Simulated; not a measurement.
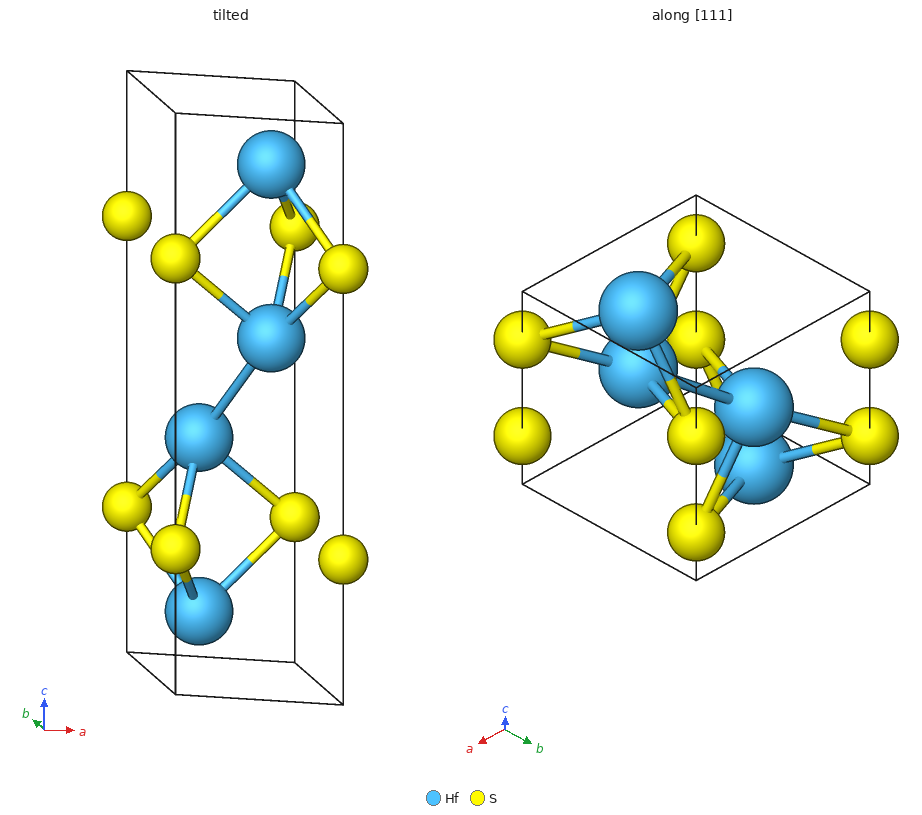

View slightly off an axis and along [111], drawn as a ball-and-stick model. The box is the conventional unit cell; atoms on or close to its faces, edges and corners are drawn wherever they repeat. Cell: a = 3.388 Å, b = 3.388 Å, c = 11.805 Å, α = 90.00°, β = 90.00°, γ = 120.00°.

Characterise what is shown.

- It has the composition Hf2S.
- Space group: P6_3/mmc (No. 194). Lattice: primitive hexagonal.
- It has 6 atoms to the cell (4 Hf, 2 S).
- Hf bonds to three Hf and three S (about 3.1 Å to Hf, 2.6 Å to S). The S atoms are each bonded to six Hf in a trigonal prismatic arrangement at about 2.6 Å. Not all metal-metal contacts are counted.
- The bonds build a three-dimensional framework.

The structure comes from a structure listed in the Materials Project. The structure drawn was relaxed with DFT PBE, scalar-relativistic, plane waves, PAW.

Time and hardware: the PBE cell relaxation behind this (6 atoms in its input) took 3.4 min (wall time) on one thread of Arm Neoverse V2. The host was shared with other jobs. The program was a development build.
